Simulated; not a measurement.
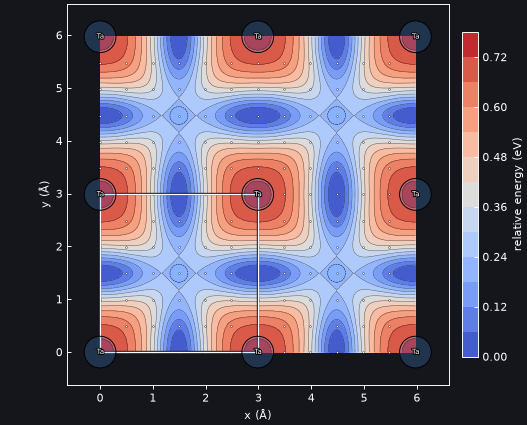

H on a Ta(100) slab cut from the Fm-3m phase, its upper half relaxed before the scan (12 atoms of substrate and one adsorbate in a 2 × 2 cell). H is moved over the surface cell; relaxed at each place: the height of the adsorbate's atoms; substrate rigid; the origin of the map has the adsorbate above Ta9. Places are given modulo a cell vector. The map is drawn in real space over the plane of the surface. The grid has 6 × 6 points; 10 points were computed and 26 follow by symmetry. Places are given in fractions of the 1 × 1 surface cell. Energies: eV, counted from the lowest grid point. Computed with an electronic-structure code, DFT PBE, scalar-relativistic, plane waves, PAW. Settings: cutoff 420 eV, k-mesh 5×5×1, gaussian smearing 0.1 eV, no spin polarisation.

In the figure: filled contours, dots at the grid points, labelled circles for the atoms of the top layer and small ones for the second layer, the outline of one cell of the 2 × 2 shown. Between grid points the surface is interpolated.

The lowest grid point is at a bridge site between two Ta atoms, (0/6, 3/6) of the cell vectors; the map holds 2 wells of about this depth. The highest grid point, the top site over a surface Ta atom, (0/6, 0/6) of the cell vectors, lies 0.74 eV above the lowest. On the interpolated surface the easiest way out of the lowest well to a well of about the same depth near a bridge site between two Ta atoms, (3/6, 0/6) of the cell vectors passes a barrier of about 0.24 eV. At the lowest point the adsorbate has 2 Ta at 1.94 Å as nearest neighbours, at the highest 1 Ta at 1.82 Å. Its relaxed height above the top atom is 1.24 Å at the lowest and 1.82 Å at the highest point.

H is replaced by O; all else is set up alike.

> What will the new map look like?

The minimum (interpolated where it lies between grid points) moves from a bridge site between two Ta atoms, (0/6, 3/6) of the cell vectors to a fourfold hollow over a second-layer Ta atom, (3/6, 3/6) of the cell vectors. The span from the lowest to the highest grid point grows from 0.74 to 1.59 eV. The easiest pass out of the lowest well goes from about 0.24 to about 0.68 eV on the interpolated surfaces. Higher wells of the new map: a bridge site between two Ta atoms, (0/6, 3/6) of the cell vectors, 0.62 eV up (that grid point lay 0.00 eV up before). In the new map: at the lowest point the adsorbate has 4 Ta at 2.17 Å as nearest neighbours, at the highest 1 Ta at 1.78 Å. Its relaxed height above the top atom is 0.51 Å at the lowest and 1.78 Å at the highest point.

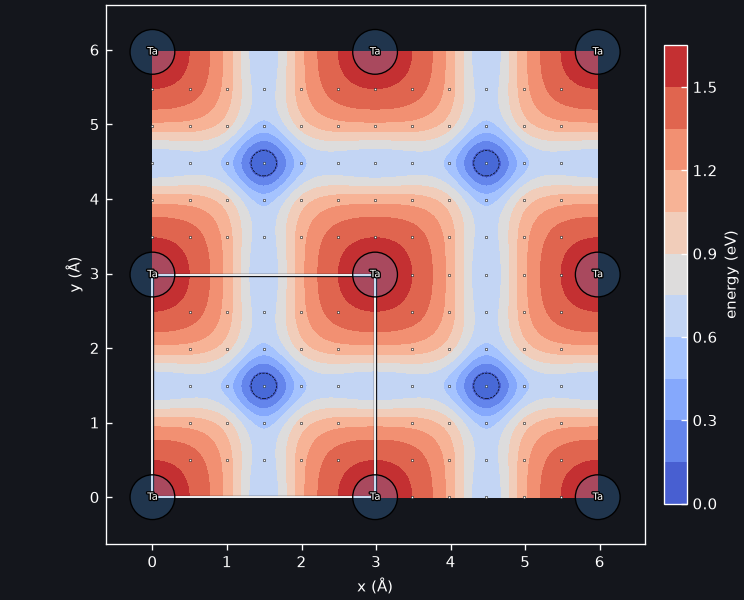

The map after the change, on a colour scale of its own. Drawn: filled contours, dots at the grid points, labelled circles for the atoms of the top layer and small ones for the second layer, the outline of one cell of the 2 × 2 shown. Between grid points the surface is interpolated.

PAW datasets: the set soft_1.

Time and hardware: of two timed runs behind this (inputs of 13 atoms), the shorter needed 4.9 min of wall time and the longer 5.8 min, on 4 threads of Intel Xeon 6975P-C (Granite Rapids) or Intel Xeon Platinum 8488C (Sapphire Rapids). Launch command: `dft run input.yaml --threads 4 --pin off --max-ram 12288MiB --backend cpu --events-out ev --progress --plain --runs-dir out`. The hosts were shared, so the times are rough. The program was a development build.
